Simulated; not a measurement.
## Single-point calculation of SiC (part 2 of 2)

The same run, continued: SiC (slab, 40 atoms in the cell); DFT PBE, scalar-relativistic, plane waves, PAW, no spin polarisation; cutoff 420 eV, 3×2×1 k-mesh, Gaussian smearing of 0.05 eV. The structure derives from an entry of the Crystallography Open Database. It belongs to a series of runs on one base structure; here: the slab at its places in the relaxed adsorbed structure.

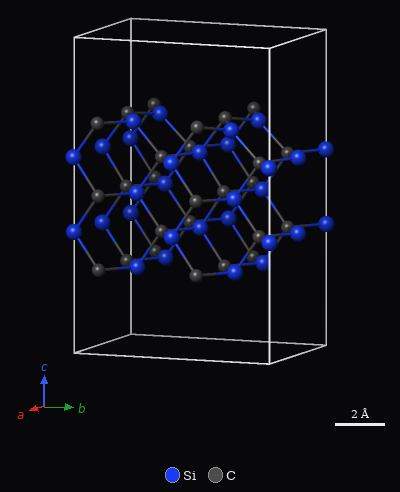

The input geometry (ball-and-stick view of the cell of the calculation, with the vacuum cut short, seen slightly off an axis).

### Output, continued
```
  k-point 0: bands = ["-16.3481", "-15.1217", "-14.8864", "-14.7298", "-13.8909", "-13.6423", "-13.4968", "-13.3042", "-13.2319", "-12.9708", "-12.8004", "-12.7138", "-12.5633", "-12.1674", "-12.0433", "-11.8442", "-11.6190", "-11.5187", "-11.0810", "-10.8374", "-9.7849", "-9.4366", "-8.9437", "-8.8700", "-8.7848", "-8.7255", "-8.5639", "-8.4074", "-8.0948", "-8.0388", "-7.8554", "-7.7637", "-7.2528", "-7.2314", "-6.6325", "-6.5729", "-6.2523", "-6.0421", "-5.7935", "-5.7218", "-5.6931", "-5.3932", "-5.3242", "-5.2009", "-5.0752", "-4.9927", "-4.7451", "-4.6696", "-4.4005", "-4.3882", "-4.3017", "-4.0937", "-3.9856", "-3.8105", "-3.7539", "-3.6130", "-3.6112", "-3.5694", "-3.4353", "-3.3366", "-3.2097", "-3.1955", "-3.1610", "-3.0557", "-2.9420", "-2.9008", "-2.8228", "-2.7657", "-2.4978", "-1.9298", "-1.7753", "-1.5108", "-1.4614", "-1.3035", "-1.2882", "-1.1607", "-1.1170", "-1.0880", "-0.7528", "-0.6258", "-0.6028", "-0.5385", "-0.3243", "-0.0316", "0.3567", "0.6371", "0.9039", "0.9407", "1.0877", "1.9115", "2.1818", "2.4100", "3.0297", "3.0903", "3.4993", "3.5250", "3.7174", "3.7261", "3.9874", "4.1064", "4.1205", "4.2115", "4.3824", "4.4173", "4.5733", "4.6670", "4.7130", "4.7583", "4.7880", "5.0507", "5.1859", "5.2589", "5.2967", "5.3336", "5.3433", "5.4239", "5.5688", "5.6783", "5.7002", "5.7736"]
  k-point 1: bands = ["-15.9791", "-15.9299", "-14.7837", "-14.7515", "-13.3111", "-13.2326", "-13.1840", "-13.1472", "-13.0976", "-13.0757", "-13.0174", "-12.9185", "-12.4168", "-12.3527", "-12.3047", "-12.2975", "-11.9190", "-11.7842", "-10.9752", "-10.9720", "-8.9152", "-8.8643", "-8.6291", "-8.5772", "-8.5682", "-8.5448", "-8.5142", "-8.4912", "-8.1857", "-8.1501", "-8.1411", "-8.1187", "-8.0018", "-7.9938", "-7.3030", "-7.2184", "-5.7269", "-5.6302", "-5.3887", "-5.3077", "-5.2964", "-5.2458", "-5.0313", "-4.9959", "-4.8165", "-4.8025", "-4.7764", "-4.7342", "-4.6251", "-4.5367", "-4.1832", "-4.1144", "-4.0882", "-4.0804", "-3.8881", "-3.8122", "-3.5769", "-3.5393", "-3.4113", "-3.3565", "-3.3265", "-3.3150", "-3.2663", "-3.2054", "-3.0596", "-2.9358", "-2.5581", "-2.4897", "-2.2242", "-2.1703", "-1.7950", "-1.7519", "-1.6613", "-1.6430", "-1.3024", "-1.2524", "-1.0174", "-0.9848", "-0.6293", "-0.6173", "-0.4666", "-0.4147", "-0.0106", "0.2503", "0.3393", "0.3446", "1.1182", "1.3834", "1.6778", "1.9724", "2.3937", "2.4024", "2.4453", "2.4679", "2.9340", "2.9727", "3.1773", "3.2663", "3.7665", "3.8009", "3.9411", "3.9643", "4.4904", "4.5284", "4.5382", "4.6157", "4.6395", "4.6602", "4.8269", "4.8647", "4.8991", "4.9341", "5.2042", "5.2273", "5.2551", "5.3306", "5.5595", "5.5948", "5.8149", "5.8518"]
  k-point 2: bands = ["-15.9940", "-14.9653", "-14.7772", "-14.5598", "-14.4090", "-13.7879", "-13.6859", "-13.5895", "-13.5323", "-13.3050", "-12.9303", "-12.7856", "-12.4271", "-12.3940", "-12.1085", "-11.8069", "-11.6379", "-11.5372", "-11.3588", "-11.1363", "-8.6865", "-8.6082", "-8.4969", "-8.4536", "-8.2674", "-8.2579", "-8.1537", "-8.0117", "-7.9487", "-7.7714", "-7.5867", "-7.3691", "-6.7161", "-6.6018", "-6.5054", "-6.3057", "-6.1372", "-6.0148", "-5.9948", "-5.8937", "-5.8724", "-5.8182", "-5.6232", "-5.4240", "-5.2780", "-5.1701", "-5.0288", "-4.9332", "-4.7790", "-4.6820", "-4.4917", "-4.4350", "-4.3912", "-4.3156", "-4.2668", "-3.9326", "-3.9092", "-3.7568", "-3.7270", "-3.6786", "-3.5561", "-3.5131", "-3.4388", "-3.2813", "-3.1687", "-3.0194", "-2.9910", "-2.9046", "-2.8171", "-2.6581", "-2.5930", "-2.5221", "-1.8038", "-1.5338", "-1.3265", "-1.3117", "-1.2562", "-1.1571", "-0.8225", "-0.6996", "-0.1296", "0.0143", "0.1325", "0.4360", "0.5900", "0.8796", "1.1355", "1.7080", "1.9518", "2.1884", "2.4605", "3.1766", "3.7029", "3.7624", "3.9821", "4.0324", "4.0612", "4.1720", "4.2198", "4.3529", "4.5065", "4.5535", "4.5772", "4.6084", "4.6724", "4.6875", "4.7042", "4.7880", "4.9264", "5.0863", "5.1365", "5.1956", "5.3535", "5.4801", "5.5279", "5.5968", "5.6522", "5.7072", "5.7614", "5.8189"]
  k-point 3: bands = ["-15.6319", "-15.5825", "-14.6339", "-14.5809", "-14.4436", "-14.4110", "-13.4895", "-13.4518", "-12.8946", "-12.8609", "-12.7616", "-12.6573", "-12.4217", "-12.3883", "-12.0382", "-12.0321", "-11.9864", "-11.8450", "-11.4181", "-11.4040", "-8.9384", "-8.9071", "-8.3660", "-8.2831", "-8.2643", "-8.2269", "-8.0032", "-7.9710", "-7.7164", "-7.6925", "-7.4350", "-7.3672", "-6.9932", "-6.9039", "-6.5822", "-6.5655", "-6.1371", "-6.0999", "-5.7802", "-5.7206", "-5.6952", "-5.6540", "-5.4034", "-5.3745", "-5.2603", "-5.2076", "-5.0971", "-5.0389", "-4.5604", "-4.4858", "-4.3561", "-4.2535", "-4.1980", "-4.1629", "-3.9932", "-3.9715", "-3.9218", "-3.8842", "-3.8754", "-3.8226", "-3.7162", "-3.7010", "-3.3426", "-3.3226", "-3.2718", "-3.1884", "-3.0615", "-3.0488", "-3.0021", "-2.9130", "-2.4880", "-2.4495", "-1.4919", "-1.4678", "-1.3973", "-1.3302", "-1.0293", "-1.0189", "-0.9864", "-0.9537", "-0.1432", "-0.0837", "0.2488", "0.2748", "0.5158", "0.8692", "1.1553", "1.5557", "2.5450", "2.5845", "2.8477", "2.8663", "2.9011", "2.9633", "3.5990", "3.6727", "3.9196", "3.9779", "4.0935", "4.1344", "4.1512", "4.2423", "4.6489", "4.7352", "4.7646", "4.7788", "4.9262", "5.0196", "5.0911", "5.1306", "5.3741", "5.4058", "5.4772", "5.4944", "5.7101", "5.7394", "5.7965", "5.9131", "5.9398", "5.9604"]
```

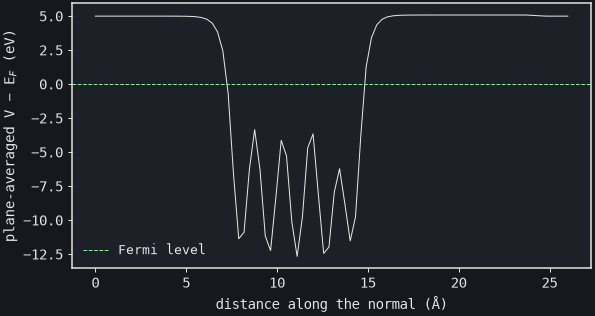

Plane average of the electrostatic potential energy of an electron across the cell, from the Fermi level. The vacuum level lies 5.08 eV above the Fermi level on the upper side and 5.00 eV on the lower.

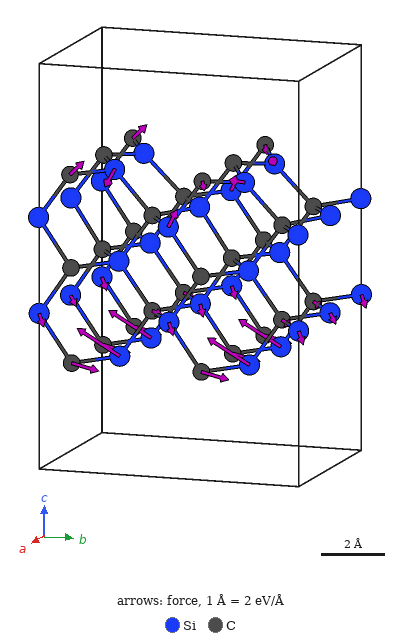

Forces on the atoms as pink arrows (ball-and-stick view of the cell of the calculation, with the vacuum cut short, seen slightly off an axis); the smallest are left out. The largest act on Si2 (3.36 eV/Å); Si4 (3.35 eV/Å); Si1 (3.32 eV/Å); Si3 (3.31 eV/Å), among others. Atoms are counted from 1 in the order of the input and aren't labelled in the picture. The geometry is not a stationary point of this energy.

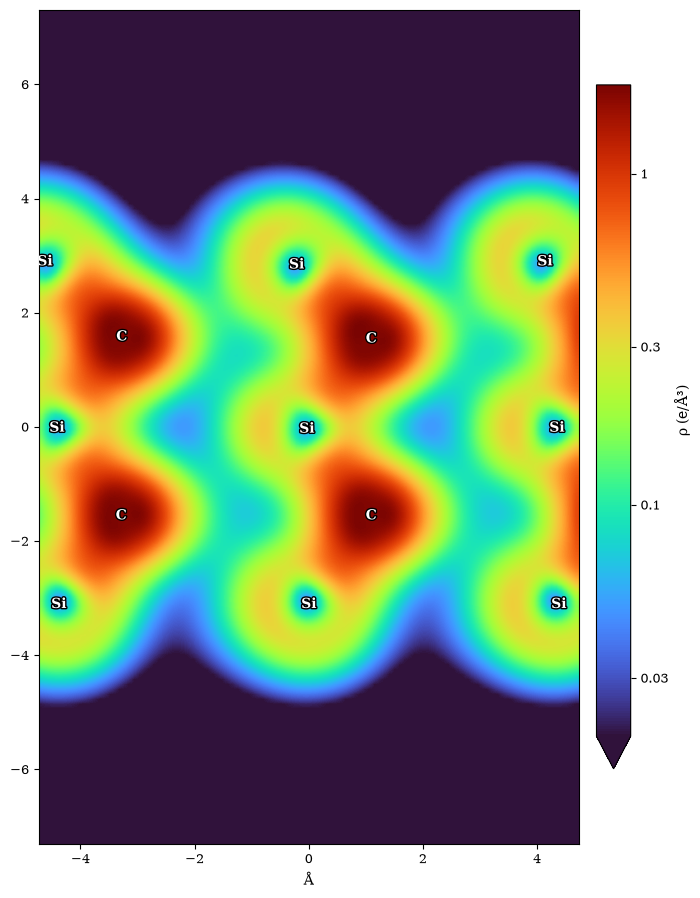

Valence charge density (pseudo) on the (100) plane of the calculation cell, a cut from vacuum to vacuum. Si–C (1.85 Å): ρ is about 0.93 e/Å³ halfway. Si–C (1.90 Å): ρ at the midpoint is about 0.85 e/Å³. Si–C (1.96 Å): ρ at the midpoint is about 0.77 e/Å³. The density dies away to nearly zero in the vacuum. The fields are those of the smooth PAW valence density.

### Summary

```json
{"quantity": "outcome", "value": "converged"}
{"quantity": "electrons treated", "value": "160"}
{"quantity": "free energy", "value": "−17720.3503 eV"}
{"quantity": "work function, top face", "value": "5.08 eV"}
{"quantity": "work function, bottom face", "value": "5.00 eV"}
{"quantity": "Fermi energy", "value": "−0.595 eV"}
{"quantity": "gap on the k-point mesh", "value": "none (metallic)"}
{"quantity": "work function (upper face)", "value": "5.08 eV"}
{"quantity": "largest force (length of the vector)", "value": "3.355 eV/Å"}
{"quantity": "wall time", "value": "33 s (CPU time 99 s)"}
{"quantity": "peak memory", "value": "2.6 GiB"}
```

Hardware: 4 threads of Arm Neoverse V1. The host was shared, and the program was a development build.
